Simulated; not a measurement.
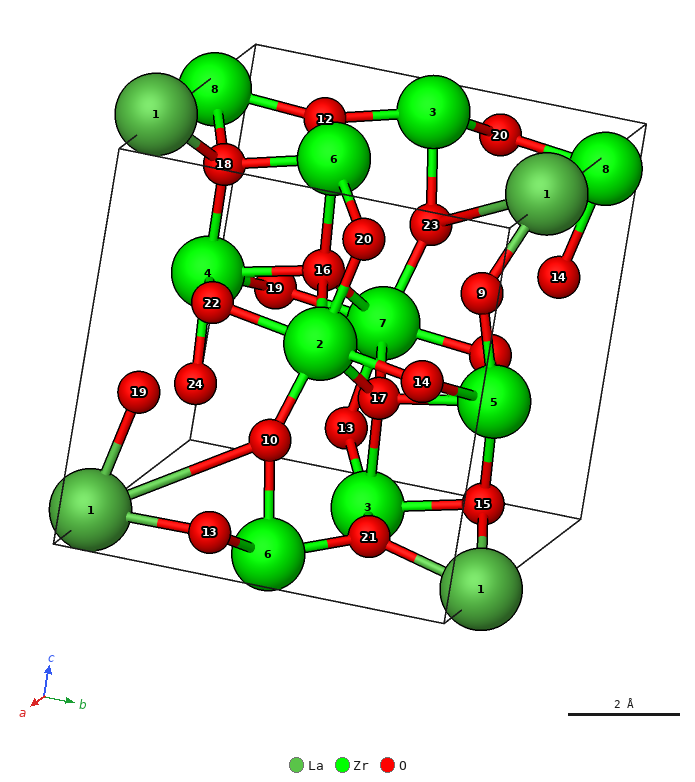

Fig. 1: The structure as given in the input (ball-and-stick view of the cell of the calculation, seen slightly off an axis; atoms are numbered from 1 in the order of the input). An atom can appear more than once, as a periodic image.

# Run report: LaZr7O16 (charge −1), geometry relaxation (part 1 of 2)

- system: LaZr7O16 (defect cell, 24 atoms in the cell, total charge −1)
- method: DFT PBEsol, scalar-relativistic, plane waves, PAW, no spin polarisation

The structure derives from a Materials Project entry. It belongs to a series of runs on one base structure; here: La_Zr, charge -1, atoms relaxed at the host's cell. Figures and captions count atoms from 1; the log counts them from 0 in places.

### The input
```yaml
crystal:
  lattice:
    - [4.2511900313, 0.0, 5.2149601458]
    - [-5.128211473, 5.2112568211, 0.0073775734]
    - [-5.128211473, -5.2112568211, 0.0073775734]
  atoms:
    - { symbol: La, position: [0.7871087306, 0.0148833481, 0.0335055031] }
    - { symbol: Zr, position: [0.7885850234, 0.5161587704, 0.5546773195] }
    - { symbol: Zr, position: [0.2846528315, 0.5520437278, 0.0148939338] }
    - { symbol: Zr, position: [0.2955014259, 0.0632447783, 0.5129691875] }
    - { symbol: Zr, position: [0.708648872, 0.9466204113, 0.4738170172] }
    - { symbol: Zr, position: [0.7046104566, 0.4489149151, 0.9866879805] }
    - { symbol: Zr, position: [0.2127749399, 0.4936176388, 0.4500561689] }
    - { symbol: Zr, position: [0.2121899454, 0.980185445, 0.9382488035] }
    - { symbol: O, position: [0.8273051115, 0.9073450575, 0.7706216162] }
    - { symbol: O, position: [0.8234201051, 0.4414081988, 0.304663764] }
    - { symbol: O, position: [0.3411257949, 0.8097357005, 0.4664293912] }
    - { symbol: O, position: [0.3034855255, 0.2916499269, 0.950824293] }
    - { symbol: O, position: [0.0241604863, 0.3893067459, 0.1141180486] }
    - { symbol: O, position: [0.0175085309, 0.8515527948, 0.5867937728] }
    - { symbol: O, position: [0.4697415181, 0.891180867, 0.1408081487] }
    - { symbol: O, position: [0.4864124319, 0.4040536977, 0.6383273649] }
    - { symbol: O, position: [0.5139024099, 0.6029675764, 0.3616903308] }
    - { symbol: O, position: [0.4935493994, 0.117694283, 0.8500240244] }
    - { symbol: O, position: [0.9994245405, 0.1489278569, 0.413613378] }
    - { symbol: O, position: [0.9783859195, 0.6369539041, 0.8933061569] }
    - { symbol: O, position: [0.6608908468, 0.6784724606, 0.0660445603] }
    - { symbol: O, position: [0.6878447716, 0.2023447524, 0.569040856] }
    - { symbol: O, position: [0.1788915642, 0.5610345057, 0.7042930699] }
    - { symbol: O, position: [0.1998788187, 0.0497026371, 0.2045453105] }
  host:
    lattice:
      - [5.128211473, 0.0, -0.0073775734]
      - [0.0, 5.2112568211, 0.0]
      - [-0.8770214417, 0.0, 5.2223377191]
    atoms:
      - { symbol: Zr, position: [0.7228106591, 0.9567564611, 0.7906129408] }
      - { symbol: Zr, position: [0.7228106591, 0.5432435389, 0.2906129408] }
      - { symbol: Zr, position: [0.2771893409, 0.4567564611, 0.7093870592] }
      - { symbol: Zr, position: [0.2771893409, 0.0432435389, 0.2093870592] }
      - { symbol: O, position: [0.0700262262, 0.163433851, 0.8412524452] }
      - { symbol: O, position: [0.0700262262, 0.336566149, 0.3412524452] }
      - { symbol: O, position: [0.5513853858, 0.2577270916, 0.0203441975] }
      - { symbol: O, position: [0.4486146142, 0.7577270916, 0.4796558025] }
      - { symbol: O, position: [0.5513853858, 0.2422729084, 0.5203441975] }
      - { symbol: O, position: [0.4486146142, 0.7422729084, 0.9796558025] }
      - { symbol: O, position: [0.9299737738, 0.663433851, 0.6587475548] }
      - { symbol: O, position: [0.9299737738, 0.836566149, 0.1587475548] }
total_charge: -1
basis:
  ecutwfc: 420
  xc_grid: 2
kpoints:
  mp_grid: { grid: [2, 2, 2], shift: [0.5, 0.5, 0.5] }
hamiltonian:
  xc: pbesol
scf:
  occupations: { method: gaussian, width: 0.02 }
output:
  forces: true
  stress: false
  eigenvalues: true
  charged_corrections:
    defect_position: [0.79061294, 0.01227937, 0.05552291]
    epsilon: [[23.2215, 0.0, 1.1992], [0.0, 21.386, 0.0], [1.1992, 0.0, 17.0449]]
relax:
  adjacent_minimum: "off"
  f_tol: 0.03
  max_steps: 40
```

Hardware: 8 threads of Arm Neoverse V2, 24 GiB of memory available, shared host.

Launched with:
```bash
dft run input.yaml --threads 8 --pin off --max-ram 16384MiB --backend cpu --events-out ev --progress --plain --runs-dir out
```

### The program's output
```
Engine: dft, aarch64-unknown-linux-gnu
Pseudopotentials: kind: paw
Pseudopotential: La, paw, valence charge 11, recommended cutoff 420 eV (normal), La.paw
Pseudopotential: Zr, paw, valence charge 12, recommended cutoff 420 eV (normal), Zr.paw
Pseudopotential: O, paw, valence charge 6, recommended cutoff 420 eV (normal), O.paw
Functional definition: PBEsol
  exchange = pbesol_x
  correlation = pbesol_c
Crystal: 24 atoms, lattice volume = 279.061 Å³
Basis set: ecut = 420 eV, 5467 PW (Γ), exchange–correlation on 90×100×100 points (8 copies of the dense FFT grid, shifted against one another)
Bands: 120, of which v1, the nominal top of the filled ones, is band 96 counted from 1 (95 counted from 0)
Symmetry: 1 space group operations
Space group: P1 (ITA 1), of the structure as read, at distance tolerance 6.5e-5 Å
k-points: 4 of 8 (time reversal used)
Non-local potential: La, projectors of the file, l = 0: 3, l = 1: 2, l = 2: 2, l = 3: 3
Non-local potential: Zr, projectors of the file, l = 0: 3, l = 1: 2, l = 2: 2, l = 3: 2
Non-local potential: O, projectors of the file, l = 0: 2, l = 1: 2, l = 2: 1
PAW form: soft (Blöchl's): semilocal exchange-correlation on the pseudo side does not see the compensation charge
PAW frozen core: La, regenerated for the run's functional, and the local potential with it (the file was generated under x = pbe(κ = 0.804, μ = 0.2195149727645171), c = pbe(β = 0.06672455060314922))
PAW frozen core: Zr, regenerated for the run's functional, and the local potential with it (the file was generated under x = pbe(κ = 0.804, μ = 0.2195149727645171), c = pbe(β = 0.06672455060314922))
PAW frozen core: O, regenerated for the run's functional, and the local potential with it (the file was generated under x = pbe(κ = 0.804, μ = 0.2195149727645171), c = pbe(β = 0.06672455060314922))
PAW one-centre angular grid: La, 590 points (default); XC on 64 Gauss nodes
PAW one-centre angular grid: Zr, 590 points (default); XC on 64 Gauss nodes
PAW one-centre angular grid: O, 110 points (default); XC on 64 Gauss nodes
Initial density: superposition of atomic densities (neutral atoms scaled as one to the charged cell's electrons: chi_scale 0, normalization atom), corrected by the library's trained network
Initial wavefunctions: pseudopotential atomic-orbital guess
Functional: x = pbesol(κ = 0.804, μ = 0.12345679012345678), c = pbesol(β = 0.046)
SCF iter   1: F=—  HF=-44064.637207 eV  |F-HF|=—  |Δ(HF+E_count)|=         —  Δρ=2.56e-2  dr2=1.42e0  ethr=1.77e-3  ⟨swp⟩=5.0  Hψ=1764  notcnv=0  defer=37
preconditioner: auto → Resta (q_TF=auto, 2.563 Å⁻¹)  ε∞=4.3  [insulator: Δε(μ)=3.690 eV  Ē_g=16.360 eV  σ=0.020 eV  W_gap=1.00  n_scr=74 (ndim 8)  ℏωp=29.7 eV  f_vac=0.019  D(μ)=0.00/eV (n_scr^D=0)  ε∞_Penn≈4.3]
SCF iter   2: F=—  HF=-44064.283543 eV  |F-HF|=—  |Δ(HF+E_count)|=   3.54e-1  Δρ=6.22e-3  dr2=1.09e-1  ethr=7.42e-4  ⟨swp⟩=2.0  Hψ=808  notcnv=0  defer=65
SCF iter   3: F=—  HF=-44064.262692 eV  |F-HF|=—  |Δ(HF+E_count)|=   2.09e-2  Δρ=2.82e-3  dr2=2.64e-2  ethr=5.67e-5  ⟨swp⟩=2.0  Hψ=638  notcnv=0  defer=65
SCF iter   4: F=—  HF=-44064.258383 eV  |F-HF|=—  |Δ(HF+E_count)|=   4.31e-3  Δρ=8.28e-4  dr2=2.40e-3  ethr=1.37e-5  ⟨swp⟩=2.0  Hψ=798  notcnv=0  defer=65
SCF iter   5: F=—  HF=-44064.258449 eV  |F-HF|=—  |Δ(HF+E_count)|=   6.62e-5  Δρ=6.20e-4  dr2=9.73e-4  ethr=1.25e-6  ⟨swp⟩=2.0  Hψ=717  notcnv=0  defer=65
SCF iter   6: F=—  HF=-44064.258315 eV  |F-HF|=—  |Δ(HF+E_count)|=   1.34e-4  Δρ=9.63e-5  dr2=2.76e-5  ethr=5.07e-7  ⟨swp⟩=2.0  Hψ=795  notcnv=0  defer=65
SCF iter   7: F=-44064.258337 eV  HF=-44064.258339 eV  |F-HF|=2.56e-6  |Δ(HF+E_count)|=   2.37e-5  Δρ=4.90e-5  dr2=5.92e-6  ethr=1.17e-8  ⟨swp⟩=12.0  Hψ=2194  notcnv=0
SCF 1 converged in 7 iterations: F = -44064.258337 eV  dr2 = 5.92e-6
  greatest PAW one-centre occupation: 0.996 electrons in one spin orbital (limit 2), on the Zr atom at site 7 (counted from 0), in its partial waves of l = 0
relax step   1: F+E_penalty+E_count = -44064.25833659 eV  Δ(F+E_penalty+E_count) = +0.000e0 eV  max|allowed force component| = 7.898e-1 eV/Å  Δτ_max = 0.0000 Å  (7 SCF iters, dr2 threshold 2.25e-5 eV, accepted)
Initial density: handed on by an earlier stage of this run
Initial wavefunctions: those handed on with the density
iter 1 solved again at ethr=1.54e-5 eV; its pass at ethr=3.10e-3 eV (dr2=2.96e-2 eV) is discarded
SCF iter   1: F=—  HF=-44064.306369 eV  |F-HF|=—  |Δ(HF+E_count)|=         —  Δρ=4.54e-3  dr2=2.91e-2  ethr=1.54e-5  ⟨swp⟩=2.0  Hψ=1600  notcnv=0  defer=69
preconditioner: auto → Resta (q_TF=auto, 2.563 Å⁻¹)  ε∞=4.2  [insulator: Δε(μ)=4.003 eV  Ē_g=16.493 eV  σ=0.020 eV  W_gap=1.00  n_scr=74 (ndim 8)  ℏωp=29.7 eV  f_vac=0.010  D(μ)=0.00/eV (n_scr^D=0)  ε∞_Penn≈4.2]
SCF iter   2: F=—  HF=-44064.301257 eV  |F-HF|=—  |Δ(HF+E_count)|=   5.11e-3  Δρ=2.15e-3  dr2=6.09e-3  ethr=1.52e-5  ⟨swp⟩=2.0  Hψ=641  notcnv=0  defer=69
SCF iter   3: F=—  HF=-44064.300696 eV  |F-HF|=—  |Δ(HF+E_count)|=   5.61e-4  Δρ=9.55e-4  dr2=1.63e-3  ethr=3.17e-6  ⟨swp⟩=2.0  Hψ=666  notcnv=0  defer=69
SCF iter   4: F=—  HF=-44064.300485 eV  |F-HF|=—  |Δ(HF+E_count)|=   2.11e-4  Δρ=1.86e-4  dr2=1.10e-4  ethr=8.49e-7  ⟨swp⟩=2.0  Hψ=710  notcnv=0  defer=69
SCF iter   5: F=-44064.300478 eV  HF=-44064.300488 eV  |F-HF|=1.05e-5  |Δ(HF+E_count)|=   3.48e-6  Δρ=8.46e-5  dr2=1.70e-5  ethr=2.03e-8  ⟨swp⟩=11.0  Hψ=2481  notcnv=0
SCF 2 converged in 5 iterations: F = -44064.300478 eV  dr2 = 1.70e-5
relax step   2: F+E_penalty+E_count = -44064.30047773 eV  Δ(F+E_penalty+E_count) = -4.214e-2 eV  max|allowed force component| = 5.552e-1 eV/Å  Δτ_max = 0.0602 Å  (5 SCF iters, dr2 threshold 3.90e-5 eV, accepted)
SCF iter   1: F=—  HF=-44064.325118 eV  |F-HF|=—  |Δ(HF+E_count)|=         —  Δρ=1.69e-3  dr2=3.66e-3  ethr=2.00e-5  ⟨swp⟩=3.0  Hψ=906  notcnv=0  defer=69
preconditioner: auto → Resta (q_TF=auto, 2.563 Å⁻¹)  ε∞=4.2  [insulator: Δε(μ)=3.984 eV  Ē_g=16.496 eV  σ=0.020 eV  W_gap=1.00  n_scr=74 (ndim 8)  ℏωp=29.7 eV  f_vac=0.010  D(μ)=0.00/eV (n_scr^D=0)  ε∞_Penn≈4.2]
SCF iter   2: F=—  HF=-44064.324479 eV  |F-HF|=—  |Δ(HF+E_count)|=   6.38e-4  Δρ=7.87e-4  dr2=6.42e-4  ethr=1.91e-6  ⟨swp⟩=2.0  Hψ=703  notcnv=0  defer=69
SCF iter   3: F=—  HF=-44064.324435 eV  |F-HF|=—  |Δ(HF+E_count)|=   4.49e-5  Δρ=3.39e-4  dr2=1.62e-4  ethr=3.35e-7  ⟨swp⟩=2.0  Hψ=672  notcnv=0  defer=69
SCF iter   4: F=-44064.324421 eV  HF=-44064.324423 eV  |F-HF|=2.34e-6  |Δ(HF+E_count)|=   1.13e-5  Δρ=5.66e-5  dr2=8.89e-6  ethr=1.00e-8  ⟨swp⟩=10.0  Hψ=2403  notcnv=0
SCF 3 converged in 4 iterations: F = -44064.324421 eV  dr2 = 8.89e-6
relax step   3: F+E_penalty+E_count = -44064.32442086 eV  Δ(F+E_penalty+E_count) = -2.394e-2 eV  max|allowed force component| = 1.458e-1 eV/Å  Δτ_max = 0.0225 Å  (4 SCF iters, dr2 threshold 1.93e-5 eV, accepted)
SCF iter   1: F=—  HF=-44064.333390 eV  |F-HF|=—  |Δ(HF+E_count)|=         —  Δρ=2.40e-3  dr2=1.04e-2  ethr=5.27e-5  ⟨swp⟩=3.2  Hψ=924  notcnv=0  defer=69
preconditioner: auto → Resta (q_TF=auto, 2.563 Å⁻¹)  ε∞=4.2  [insulator: Δε(μ)=3.999 eV  Ē_g=16.501 eV  σ=0.020 eV  W_gap=1.00  n_scr=74 (ndim 8)  ℏωp=29.7 eV  f_vac=0.010  D(μ)=0.00/eV (n_scr^D=0)  ε∞_Penn≈4.2]
SCF iter   2: F=—  HF=-44064.331712 eV  |F-HF|=—  |Δ(HF+E_count)|=   1.68e-3  Δρ=1.27e-3  dr2=2.74e-3  ethr=5.40e-6  ⟨swp⟩=2.8  Hψ=758  notcnv=0  defer=69
SCF iter   3: F=—  HF=-44064.331405 eV  |F-HF|=—  |Δ(HF+E_count)|=   3.06e-4  Δρ=6.29e-4  dr2=9.87e-4  ethr=1.43e-6  ⟨swp⟩=2.0  Hψ=675  notcnv=0  defer=69
SCF iter   4: F=—  HF=-44064.331184 eV  |F-HF|=—  |Δ(HF+E_count)|=   2.21e-4  Δρ=1.09e-4  dr2=2.63e-5  ethr=5.14e-7  ⟨swp⟩=2.0  Hψ=660  notcnv=0  defer=69
SCF iter   5: F=—  HF=-44064.331188 eV  |F-HF|=—  |Δ(HF+E_count)|=   3.82e-6  Δρ=3.36e-5  dr2=2.64e-6  ethr=1.37e-8  ⟨swp⟩=2.0  Hψ=750  notcnv=0  defer=69
SCF iter   6: F=-44064.331188 eV  HF=-44064.331188 eV  |F-HF|=5.53e-7  |Δ(HF+E_count)|=   4.02e-7  Δρ=2.04e-5  dr2=9.64e-7  ethr=7.64e-10  ⟨swp⟩=11.0  Hψ=2360  notcnv=0
SCF 4 converged in 6 iterations: F = -44064.331188 eV  dr2 = 9.64e-7
relax step   4: F+E_penalty+E_count = -44064.33118761 eV  Δ(F+E_penalty+E_count) = -6.767e-3 eV  max|allowed force component| = 4.582e-2 eV/Å  Δτ_max = 0.0518 Å  (6 SCF iters, dr2 threshold 1.47e-6 eV, accepted)
SCF iter   1: F=—  HF=-44064.332107 eV  |F-HF|=—  |Δ(HF+E_count)|=         —  Δρ=5.74e-4  dr2=5.73e-4  ethr=3.28e-6  ⟨swp⟩=2.0  Hψ=879  notcnv=0  defer=69
preconditioner: auto → Resta (q_TF=auto, 2.563 Å⁻¹)  ε∞=4.2  [insulator: Δε(μ)=4.000 eV  Ē_g=16.498 eV  σ=0.020 eV  W_gap=1.00  n_scr=74 (ndim 8)  ℏωp=29.7 eV  f_vac=0.011  D(μ)=0.00/eV (n_scr^D=0)  ε∞_Penn≈4.2]
SCF iter   2: F=—  HF=-44064.332009 eV  |F-HF|=—  |Δ(HF+E_count)|=   9.77e-5  Δρ=2.96e-4  dr2=1.47e-4  ethr=2.98e-7  ⟨swp⟩=2.0  Hψ=759  notcnv=0  defer=69
SCF iter   3: F=—  HF=-44064.332001 eV  |F-HF|=—  |Δ(HF+E_count)|=   7.94e-6  Δρ=1.39e-4  dr2=4.57e-5  ethr=7.67e-8  ⟨swp⟩=2.0  Hψ=677  notcnv=0  defer=69
SCF iter   4: F=—  HF=-44064.331954 eV  |F-HF|=—  |Δ(HF+E_count)|=   4.69e-5  Δρ=2.49e-5  dr2=1.57e-6  ethr=2.38e-8  ⟨swp⟩=2.0  Hψ=678  notcnv=0  defer=69
SCF iter   5: F=—  HF=-44064.331954 eV  |F-HF|=—  |Δ(HF+E_count)|=   1.28e-7  Δρ=8.17e-6  dr2=1.62e-7  ethr=8.16e-10  ⟨swp⟩=2.0  Hψ=731  notcnv=0  defer=69
SCF iter   6: F=-44064.331954 eV  HF=-44064.331954 eV  |F-HF|=3.11e-8  |Δ(HF+E_count)|=   1.73e-8  Δρ=4.93e-6  dr2=5.68e-8  ethr=5.21e-11  ⟨swp⟩=10.0  Hψ=2173  notcnv=0
SCF 5 converged in 6 iterations: F = -44064.331954 eV  dr2 = 5.68e-8
relax step   5: F+E_penalty+E_count = -44064.33195444 eV  Δ(F+E_penalty+E_count) = -7.668e-4 eV  max|allowed force component| = 1.409e-2 eV/Å  Δτ_max = 0.0088 Å  (6 SCF iters, accepted)
```

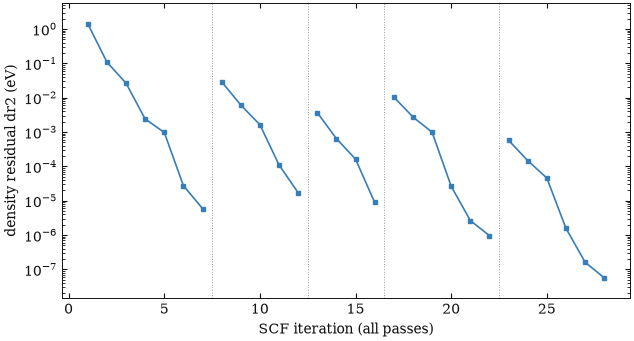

Fig. 2: Convergence of the self-consistent field: density residual dr2 against the SCF iteration. The dotted lines part the SCF passes of the relaxation: geometry steps, rejected trials and re-solves on a re-selected basis. The 5 passes take 4 to 7 iterations each, 28 in all.

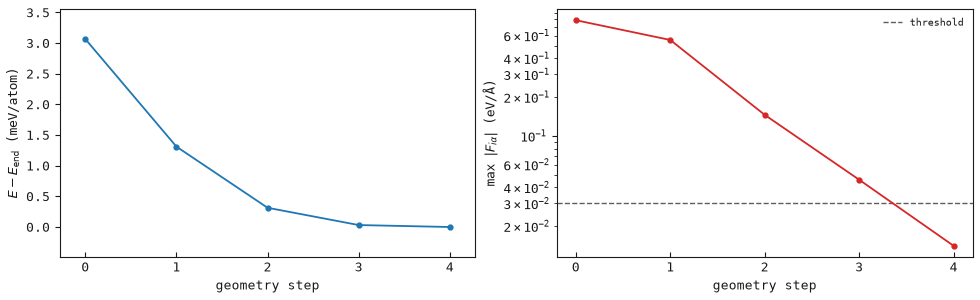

Fig. 3: Progress of the relaxation, step by step (the first geometry is step 0 here and step 1 in the log).

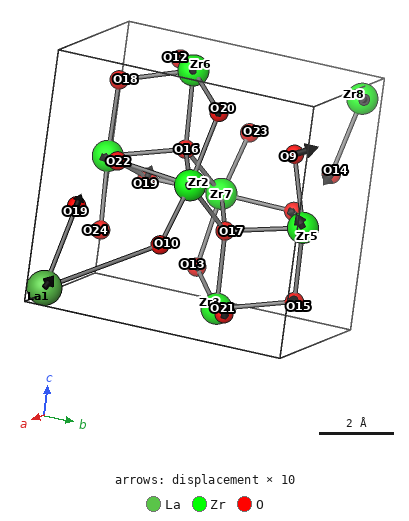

Fig. 4: The starting structure with the displacements as black arrows, magnified 10 times (ball-and-stick view of the cell of the calculation, seen slightly off an axis). The atom that moves furthest is O9 (0.071 Å). Largest moves by element: O 0.071 Å, La 0.046 Å, Zr 0.045 Å. The cell doesn't change. Among the contacts that change: La1–O10 3.523 → 3.464 Å, La1–O12 3.494 → 3.548 Å, Zr6–O12 2.301 → 2.254 Å, Zr5–O15 2.146 → 2.185 Å. Among the angles that change: Zr5–O14–Zr8 100.1° → 97.2°, La1–O9–Zr5 131.1° → 133.9°, La1–O21–Zr6 135.5° → 137.8°. Over 4 geometry steps the energy falls by 3.1 meV per atom. The largest force component goes from 0.79 to 0.014 eV/Å. (Atoms are counted from 1 in the order of the input.)

```
SCF converged after 6 iterations
Free energy (F): -44064.331954 eV
Harris-Foulkes:  -44064.331954 eV  (|F-HF|=3.11e-8)
Internal energy: -44064.331954 eV  (E = F + TS)
E sigma→0 (E₀):  -44064.331954 eV
Fermi energy:    12.752685 eV
--- Per-component energies (eV) ---
  E_band       = -536.813309
  E_kinetic    = 5391.395305
  E_local      = -9709.073843  (includes V_loc(G=0)·N_el)
  E_nonlocal   = 1416.089930
  E_hartree    = 3293.231389
  E_xc         = -2461.479339
  E_vxc        = -3020.488503  (∫ρ·V_xc dr)
  E_paw        = -28063.639185  (= ΣΔE_a)
  E_vpaw       = -1201.244542  (= ΣTr[D̂ρ^β])
  E_aug_tail   = 0.039705  (compensation charges beyond the density's cutoff)
  E_ewald      = -13932.790076
  E_core_change = 1.894159  (= ΣΔE_core)
  E_smearing   = -0.000000  (= −TS)
  E_closure    = -0.000000  (closes the sum)
  E_deformation_potential = -21.103482  (in the stress; not in F)
  Σ components = -44064.331954   (vs F -44064.331954, Δ=0.00e0)
--- Forces (eV/Å), atoms counted from 1 ---
  atom   1  La     0.00446046     0.00546988     0.00657187
  atom   2  Zr    -0.00263630    -0.00802127    -0.00719273
  atom   3  Zr    -0.00540335     0.00328670     0.00370204
  atom   4  Zr    -0.00179883     0.00025463     0.00495490
  atom   5  Zr    -0.00150328    -0.01408738     0.00147627
  atom   6  Zr    -0.00527770     0.00271408     0.00341341
  atom   7  Zr     0.00237027     0.00630894    -0.00498877
  atom   8  Zr     0.00020767     0.00747068    -0.00832861
  atom   9  O      0.01052785    -0.00117616     0.00301518
  atom  10  O      0.00274736    -0.00267622     0.00137346
  atom  11  O     -0.00135786     0.00124076     0.00070090
  atom  12  O      0.00054419     0.00214670     0.00100367
  atom  13  O     -0.00485059    -0.00078607     0.00520571
  atom  14  O      0.00683668     0.00156252    -0.00628045
  atom  15  O     -0.00174928    -0.00906060     0.00316656
  atom  16  O     -0.00093405     0.00287002     0.00258178
  atom  17  O     -0.00295684     0.00534939     0.00470981
  atom  18  O     -0.00766517     0.00229586    -0.00225712
  atom  19  O      0.00704159     0.00193895    -0.00726263
  atom  20  O      0.00545982    -0.00093514     0.00049367
  atom  21  O     -0.00262284    -0.00649126    -0.00225857
  atom  22  O     -0.00356377     0.00662057     0.00221131
  atom  23  O      0.00232376    -0.00287713    -0.00079174
  atom  24  O     -0.00023326    -0.00337057    -0.00522931
  max |Σ_I F_I| component: 4.79e-5 eV/Å
--- Charged-cell corrections in eV (Makov–Payne, q = -1.000 e, ε = [[23.221, 0.000, 1.199], [0.000, 21.386, 0.000], [1.199, 0.000, 17.045]]) ---
  F (periodic)     = -44064.331954  (uncorrected; the corrections below are reported, never added to it)
  E_corr1          = +0.155663  (monopole, q²α_M/2ε̄L, of the cell on which ε is isotropic)
  F Makov-Payne    = -44064.176291  (F + E_corr1; no measured alignment; for a localised charge, not one spread in a band: unchecked)
  no potential alignment in this run, which stands beside a crystal: run the host's input off dft write-host-input, and read the two finished runs by dft place-levels (neither reads a slab, a wire or a sheet, whose cell leaves a vacuum)
--- Band table (eV) ---
```

Run time: the PBEsol relaxation behind this (24 atoms in its input) needed 13 s on 8 threads of Arm Neoverse V2. The machine was shared, so the time is rough. The program was a development build.
